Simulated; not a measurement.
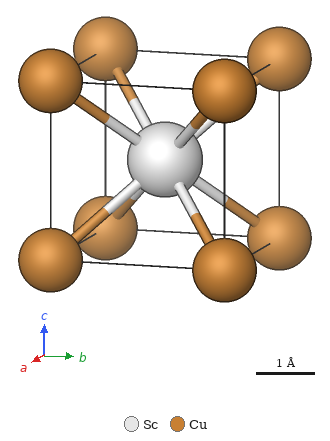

Lattice vibrations of crystalline ScCu, space group Pm-3m (No. 221), at the zone centre. The picture is a ball-and-stick view of the cell of the calculation, seen slightly off an axis.

Computed with DFT LDA, scalar-relativistic, plane waves, PAW. (plane-wave cutoff 420 eV; k-point mesh 14 × 14 × 14; occupations fermi dirac; smearing width 0.15 eV; no spin polarisation)

The frequencies depend somewhat on the k-mesh and the smearing.

Question: Give the spectrum at this point.

Answer: The calculation's cell holds 2 atoms, so there are 3 optical modes, in 1 level. The optical modes span T₁u. No level is unstable.

```
level  symmetry  frequency (cm⁻¹)         activity
    1       T₁u               198  infrared-active
```

In this calculation the crystal has no gap, so free carriers would screen its infrared response.

The displacement patterns (one member of each degenerate set):

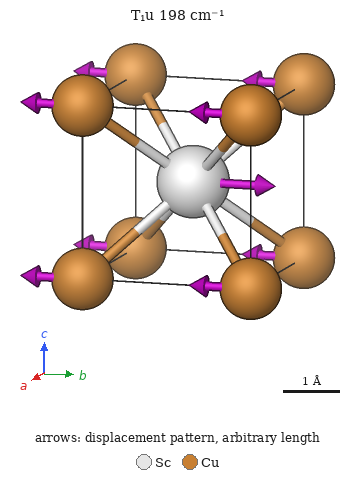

Cost: a run of the LDA phonon calculation behind this took 59 s of wall time on one thread of Arm Neoverse V1, with a peak memory of 0.84 GiB. The command was `dft run input.yaml --threads 1 --pin off --max-ram 3072MiB --backend cpu --events-out ev --progress --plain --runs-dir out`. The host was shared, and the program was a development build.
